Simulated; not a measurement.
Input

```
crystal:
  lattice:
    - [1.5695940478, 0.906205546, 5.7960800261]
    - [-1.5695940478, 0.906205546, 5.7960800261]
    - [0.0, -1.812411092, 5.7960800261]
  atoms:
    - { symbol: Ta, position: [0.5, 0.5, 0.5] }
    - { symbol: Cu, position: [0.0, 0.0, 0.0] }
    - { symbol: "N", position: [0.1061129124, 0.1061129124, 0.1061129124] }
    - { symbol: "N", position: [0.8938870876, 0.8938870876, 0.8938870876] }
basis:
  ecutwfc: 500
kpoints:
  mp_grid: { grid: [12, 12, 12] }
  band_path:
    path:
      - [[0.0, 0.0, 0.0], [0.5, 0.5, 0.5], [0.81703687, 0.18296313, 0.5]]
      - [[0.5, -0.18296313, 0.18296313], [0.5, 0.0, 0.0], [0.0, 0.0, 0.0], [0.34148157, -0.34148157, 0.0]]
      - [[0.65851843, 0.0, 0.34148157], [0.5, 0.0, 0.5], [0.0, 0.0, 0.0]]
    npoints: 14
hamiltonian:
  xc: r2scan
scf:
  occupations: { method: gaussian, width: 0.02 }
  n_extra_bands: 10
output:
  forces: true
  stress: true
  eigenvalues: true
  populations: true
  dos: { projected: true, de: 0.02, nscf_kmesh: { grid: [18, 18, 18] } }
  bader: true
  write_density: true
  write_potential: true
  elf: true
  volumetric_format: npy
```

Command:

```sh
dft run input.yaml --threads 1 --pin off --max-ram 2560MiB --backend cpu --events-out ev --progress --plain --runs-dir out
```

Below, planes, directions and counts refer to the conventional cell (a = 3.14 Å, b = 3.14 Å, c = 17.39 Å, α = 90.00°, β = 90.00°, γ = 120.00°).

Space group R-3m; computed without spin polarisation.

Level of theory: DFT r2SCAN, scalar-relativistic, plane waves, PAW.

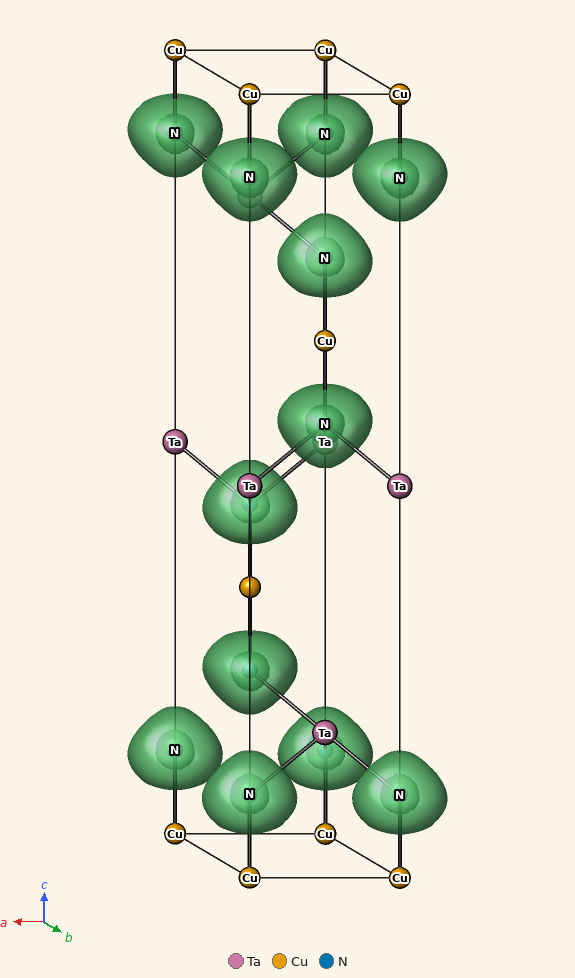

TaCuN2. Isosurface of the electron localisation function at 0.65 (green), seen at an oblique angle. Only the valence region is drawn (cores and ρ < 0.01 e/Å³ removed). Sticks mark near contacts.

Core electrons are frozen (PAW), and the valence fields are smoothed inside the atomic spheres.

Q: What do the ELF domains correspond to?

A: The ELF exceeds this value in six regions wrapped around N (the valence shell of each), counted in one cell of 12 atoms. Regions shared between cells count once. Along the contacts the grid gives the following. Cu–N (1.85 Å): the ELF peaks at about 0.85 in the valence shell of N, 0.6 Å from its nucleus, and is about 0.30 at the midpoint. Ta–N (2.10 Å): the ELF peaks at about 0.80 in the valence shell of N, 0.6 Å from its nucleus, and drops to about 0.25 between the two atoms (no shared electron pair shows on this line).

Q: Does the calculation make it a metal, or give it a gap?

A: It is gapped, with a Kohn–Sham gap of 0.75 eV at the computed k-points, an upper bound to the gap of this method.

Timing: a run of the r2SCAN single point behind this (4 atoms in its input) took 2.1 min (wall time) on one thread of Intel Xeon Platinum 8375C (Ice Lake). The host was shared with other jobs. The program was a development build.
